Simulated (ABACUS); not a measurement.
## Single-point calculation, with input and output: PtS2 (part 2 of 2)

The same run, continued: PtS2 (3 atoms in the cell); Kohn-Sham DFT of a periodic cell, PBE, PseudoDojo NC SR 0.4.1 PBE standard, no spin polarisation (ABACUS 3.10.1); cutoff 1360.57 eV, 9×9×5 k-mesh, fermi-dirac of 0.05 eV. The structure derives from an entry of the Crystallography Open Database.

Geometry of the input (Å; fractional positions):
```
3.5432  0.0000  0.0000
-1.7716  3.0685  0.0000
0.0000  0.0000  5.0388
Pt 0.0000  0.0000  0.0000
S  0.6667  0.3333  0.7730
S  0.3333  0.6667  0.2270
```

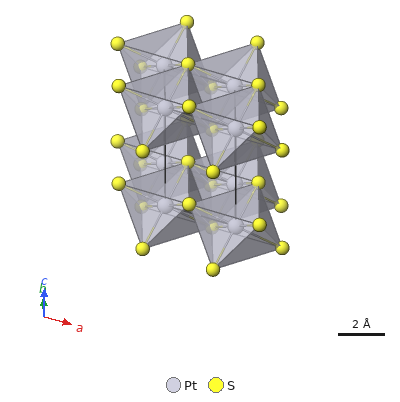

*The input geometry (polyhedral view of the cell of the calculation, seen at an oblique angle; polyhedra are completed across the faces of the cell).*

**Log, continued**
```
----------------------------------------------------------

 LCAO ALGORITHM --------------- ION=   1  ELEC=   3--------------------------------

 Density error is 0.0192246705091
----------------------------------------------------------
     Energy           Rydberg                 eV
----------------------------------------------------------
 E_KohnSham     -305.3622139997      -4154.6660642911
 E_Harris       -307.6393393746      -4185.6479444509
 E_Fermi        0.8493605203         11.5561427329
----------------------------------------------------------

 LCAO ALGORITHM --------------- ION=   1  ELEC=   4--------------------------------

 Density error is 0.0014358641215
----------------------------------------------------------
     Energy           Rydberg                 eV
----------------------------------------------------------
 E_KohnSham     -305.3657413906      -4154.7140569059
 E_Harris       -305.4619685523      -4156.0232946077
 E_Fermi        0.8458526942         11.5084163103
----------------------------------------------------------

 LCAO ALGORITHM --------------- ION=   1  ELEC=   5--------------------------------

 Density error is 0.000484698375698
----------------------------------------------------------
     Energy           Rydberg                 eV
----------------------------------------------------------
 E_KohnSham     -305.3657500590      -4154.7141748467
 E_Harris       -305.3999109945      -4155.1789582184
 E_Fermi        0.8462711103         11.5141091532
----------------------------------------------------------

 LCAO ALGORITHM --------------- ION=   1  ELEC=   6--------------------------------

 Density error is 7.71705138274e-05
----------------------------------------------------------
     Energy           Rydberg                 eV
----------------------------------------------------------
 E_KohnSham     -305.3657515692      -4154.7141953939
 E_Harris       -305.3609003758      -4154.6481915211
 E_Fermi        0.8463375401         11.5150129760
----------------------------------------------------------

 LCAO ALGORITHM --------------- ION=   1  ELEC=   7--------------------------------

 Density error is 1.79241615808e-05
----------------------------------------------------------
     Energy           Rydberg                 eV
----------------------------------------------------------
 E_KohnSham     -305.3657515896      -4154.7141956713
 E_Harris       -305.3673345283      -4154.7357326565
 E_Fermi        0.8463936041         11.5157757665
----------------------------------------------------------

 LCAO ALGORITHM --------------- ION=   1  ELEC=   8--------------------------------

 Density error is 1.55510740742e-06
----------------------------------------------------------
     Energy           Rydberg                 eV
----------------------------------------------------------
 E_KohnSham     -305.3657515918      -4154.7141957005
 E_Harris       -305.3656760798      -4154.7131683077
 E_Fermi        0.8463892996         11.5157172011
----------------------------------------------------------

 LCAO ALGORITHM --------------- ION=   1  ELEC=   9--------------------------------

 Density error is 5.07754492739e-07
----------------------------------------------------------
     Energy           Rydberg                 eV
----------------------------------------------------------
 E_KohnSham     -305.3657515918      -4154.7141957017
 E_Harris       -305.3657922982      -4154.7147495399
 E_Fermi        0.8463901655         11.5157289814
----------------------------------------------------------

 LCAO ALGORITHM --------------- ION=   1  ELEC=  10--------------------------------

 Density error is 7.19723055148e-08
----------------------------------------------------------
     Energy           Rydberg                 eV
----------------------------------------------------------
 E_KohnSham     -305.3657515919      -4154.7141957020
 E_KS(sigma->0) -305.3657514402      -4154.7141936380
 E_Harris       -305.3657504273      -4154.7141798566
 E_band         -23.4219617428       -318.6721380402
 E_one_elec     -155.7666775082      -2119.3143726406
 E_Hartree      89.3534559022        1215.7161362622
 E_xc           -60.3358026286       -820.9107091517
 E_Ewald        -178.6167270539      -2430.2052460439
 E_entropy(-TS) -0.0000003034        -0.0000041280
 E_descf        0.0000000000         0.0000000000
 E_exx          0.0000000000         0.0000000000
 E_Fermi        0.8463901685         11.5157290226
----------------------------------------------------------

 charge density convergence is achieved
 final etot is -4154.7141957 eV
 EFERMI = 11.515729023 eV
The vacuum level is 15.417746885 eV

 STATE ENERGY(eV) AND OCCUPATIONS    NSPIN == 1
 1/50 kpoint (Cartesian) = 0.0000 0.0000 0.0000 (1566 pws)
       1       -88.5984     0.00493827
       2       -42.8170     0.00493827
       3       -42.8170     0.00493827
       4       -42.5884     0.00493827
       5       -4.56717     0.00493827
       6       -1.30957     0.00493827
       7        3.95353     0.00493827
       8        3.95353     0.00493827
       9        4.14608     0.00493827
      10        7.08090     0.00493827
      11        7.08090     0.00493827
      12        9.30485     0.00493827
      13        9.85908     0.00493827
      14        9.85908     0.00493827
      15        10.8899     0.00493825
      16        13.4870    3.72707e-20
      17        13.4870    3.72707e-20
      18        16.0454    2.23679e-42
      19        17.0158    8.33532e-51

 2/50 kpoint (Cartesian) = -0.031359 0.018105 0.0000 (1567 pws)
       1       -88.5984      0.0296296
       2       -42.8198      0.0296296
       3       -42.8177      0.0296296
       4       -42.5881      0.0296296
       5       -4.40005      0.0296296
       6       -1.41939      0.0296296
       7        4.06759      0.0296296
       8        4.09500      0.0296296
       9        4.31208      0.0296296
      10        6.83193      0.0296296
      11        6.95352      0.0296296
      12        8.78942      0.0296296
      13        9.87323      0.0296296
      14        9.88782      0.0296296
      15        10.9768      0.0296290
      16        12.8718    4.92948e-14
      17        13.3627    2.68636e-18
      18        16.7777    5.84573e-48
      19        17.5684    7.91501e-55

 3/50 kpoint (Cartesian) = -0.062718 0.036210 0.0000 (1568 pws)
       1       -88.5982      0.0296296
       2       -42.8269      0.0296296
       3       -42.8195      0.0296296
       4       -42.5874      0.0296296
       5       -3.93214      0.0296296
       6       -1.67869      0.0296296
       7        4.36107      0.0296296
       8        4.38994      0.0296296
       9        4.81932      0.0296296
      10        6.06031      0.0296296
      11        6.74802      0.0296296
      12        8.12342      0.0296296
      13        9.64665      0.0296296
      14        9.67994      0.0296296
      15        10.5892      0.0296296
      16        12.5185    5.77540e-11
      17        13.3255    5.65595e-18
      18        16.8060    3.31929e-48
      19        18.5973    9.16768e-64

 4/50 kpoint (Cartesian) = -0.094077 0.054315 0.0000 (1552 pws)
       1       -88.5981      0.0296296
       2       -42.8349      0.0296296
       3       -42.8216      0.0296296
       4       -42.5865      0.0296296
       5       -3.28011      0.0296296
       6       -1.96312      0.0296296
       7        4.25141      0.0296296
       8        4.67114      0.0296296
       9        5.48106      0.0296296
      10        5.62980      0.0296296
      11        6.78860      0.0296296
      12        7.83077      0.0296296
      13        8.98099      0.0296296
      14        9.04642      0.0296296
      15        9.69217      0.0296296
      16        12.6918    1.80654e-12
      17        13.5843    3.19652e-20
      18        16.4242    6.87377e-45
      19        18.6354    4.27338e-64

 5/50 kpoint (Cartesian) = -0.12544 0.072420 0.0000 (1532 pws)
       1       -88.5980      0.0296296
       2       -42.8401      0.0296296
       3       -42.8230      0.0296296
       4       -42.5859      0.0296296
       5       -2.68573      0.0296296
       6       -2.20777      0.0296296
       7        3.57170      0.0296296
       8        4.81977      0.0296296
       9        5.74019      0.0296296
      10        6.47132      0.0296296
      11        7.27571      0.0296296
      12        7.76732      0.0296296
      13        8.10491      0.0296296
      14        8.27784      0.0296296
      15        8.87287      0.0296296
      16        12.8062    1.83275e-13
      17        13.8410    1.88077e-22
      18        16.5276    8.70012e-46
      19        17.7705    1.39206e-56

 6/50 kpoint (Cartesian) = -0.031359 0.054315 0.0000 (1576 pws)
       1       -88.5983      0.0296296
       2       -42.8245      0.0296296
       3       -42.8192      0.0296296
       4       -42.5876      0.0296296
       5       -4.08198      0.0296296
       6       -1.60186      0.0296296
       7        4.25348      0.0296296
       8        4.35136      0.0296296
       9        4.62654      0.0296296
      10        6.51338      0.0296296
      11        6.57098      0.0296296
      12        8.25998      0.0296296
      13        9.68854      0.0296296
      14        9.76599      0.0296296
      15        10.9489      0.0296293
      16        12.7286    8.65146e-13
      17        12.9257    1.67908e-14
      18        17.6333    2.16415e-55
      19        17.7254    3.42727e-56

[... levels at 44 further k points ...]

 correction force for each atom along direction 1 is -1.04685e-14
 correction force for each atom along direction 2 is 3.24289e-14
 correction force for each atom along direction 3 is 1.72501e-14
------------------------------------------------------------------------------------------
 TOTAL-FORCE (eV/Angstrom)
------------------------------------------------------------------------------------------
                       Pt1         0.0000000000         0.0000000000         0.0000000000
                        S1         0.0000000000         0.0000000000        -1.6258885071
                        S2         0.0000000000         0.0000000000         1.6258885071
------------------------------------------------------------------------------------------

----------------------------------------------------------------
 TOTAL-STRESS (KBAR)
----------------------------------------------------------------
       151.6466811370         0.0000000000         0.0000000000
        -0.0000000000       151.6466811359         0.0000000000
        -0.0000000000         0.0000000000       126.2255387983
----------------------------------------------------------------
 TOTAL-PRESSURE: 143.172967 KBAR

 --------------------------------------------
 !FINAL_ETOT_IS -4154.7141957019875917 eV
 --------------------------------------------
```

**Standard output**
```
ABACUS v3.10.1

               Atomic-orbital Based Ab-initio Computation at UStc

%%%%%%%%%%%%%%%%%%%%%%%%%%%%%%%%%%%%%%%%%%%%%%%%%%%%%%%%%%%%%%%%%%%%%%%%%%%%%%%%%%%%%%%%%%%%%%%%%%%%%%%%%
 Warning: the number of valence electrons in pseudopotential > 10 for Pt: [Xe] 4f14 5d9 6s1
 Pseudopotentials with additional electrons can yield (more) accurate outcomes, but may be less efficient.
 If you're confident that your chosen pseudopotential is appropriate, you can safely ignore this warning.
%%%%%%%%%%%%%%%%%%%%%%%%%%%%%%%%%%%%%%%%%%%%%%%%%%%%%%%%%%%%%%%%%%%%%%%%%%%%%%%%%%%%%%%%%%%%%%%%%%%%%%%%%

 UNIFORM GRID DIM        : 45 * 45 * 64
 UNIFORM GRID DIM(BIG)   : 9 * 9 * 16
 ---------------------------------------------------------
 Self-consistent calculations for electrons
 ---------------------------------------------------------
 SPIN    KPOINTS         PROCESSORS  THREADS     NBASE
 1       50              4           4           52
 ---------------------------------------------------------
 Use Systematically Improvable Atomic bases
 ---------------------------------------------------------
 ELEMENT ORBITALS        NBASE       NATOM       XC
 Pt      3s2p2d1f-7au    26          1
 S       2s2p1d-7au      13          2
 ---------------------------------------------------------
 Initial plane wave basis and FFT box
 ---------------------------------------------------------
 -------------------------------------------
 SELF-CONSISTENT :
 -------------------------------------------
 START CHARGE      : atomic
 ITER       ETOT/eV          EDIFF/eV         DRHO
 GE1     -4.15149543e+03   0.00000000e+00   7.9711e-02
 GE2     -4.15220490e+03  -7.09472059e-01   8.8200e-02
 GE3     -4.15466606e+03  -2.46116676e+00   1.9225e-02
 GE4     -4.15471406e+03  -4.79926148e-02   1.4359e-03
 GE5     -4.15471417e+03  -1.17940727e-04   4.8470e-04
 GE6     -4.15471420e+03  -2.05472413e-05   7.7171e-05
 GE7     -4.15471420e+03  -2.77377898e-07   1.7924e-05
 GE8     -4.15471420e+03  -2.92149731e-08   1.5551e-06
 GE9     -4.15471420e+03  -1.20881543e-09   5.0775e-07
 GE10    -4.15471420e+03  -2.90022896e-10   7.1972e-08
----------------------------------------------------------------
 TOTAL-STRESS (KBAR)
----------------------------------------------------------------
       151.6466811370         0.0000000000         0.0000000000
        -0.0000000000       151.6466811359         0.0000000000
        -0.0000000000         0.0000000000       126.2255387983
----------------------------------------------------------------
 TOTAL-PRESSURE: 143.172967 KBAR
```

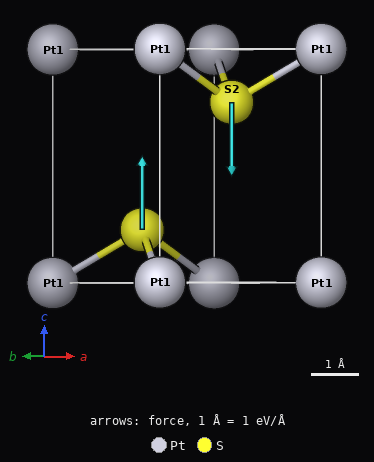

*Forces on the atoms as teal arrows (ball-and-stick view of the cell of the calculation, seen at an oblique angle; atoms are numbered from 1 in the order of the input).*

The largest act on S2, S3 (1.63 eV/Å). The geometry is not a stationary point of this energy.

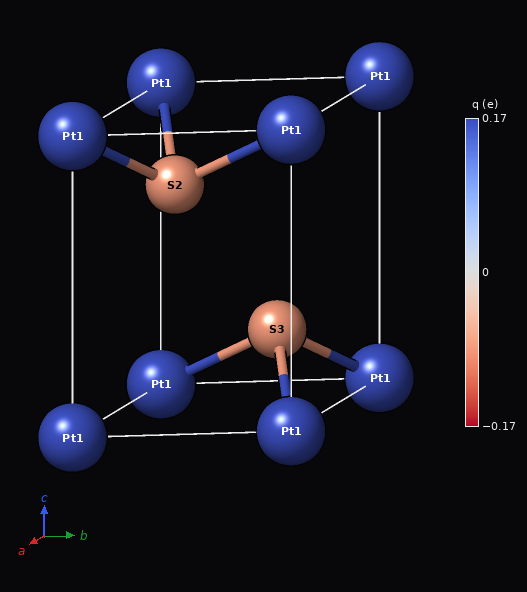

*Mulliken charges, as the colour of each atom (ball-and-stick view of the cell of the calculation, seen slightly off an axis; atoms are numbered from 1 in the order of the input).*

By element: Pt +0.17 and S −0.08 e.

**Results in brief**

```tsv
quantity	value
outcome	converged
space group (tolerance 0.01 Å)	P-3m1 (164)
electrons treated	30
free energy	−4154.7142 eV
Fermi energy	11.516 eV
gap on the k-point mesh	1.01 eV
pressure	14.32 GPa
largest force (length of the vector)	1.626 eV/Å
hardware	4 threads of AMD EPYC (Zen 3), 24 GiB of memory available, shared host
```

Points of doubt noted for this run: home made orbitals. Spin–orbit coupling is left out, which matters for Pt. The cell is under a pressure of 14.3 GPa at this level, so it is not at its volume of zero pressure.
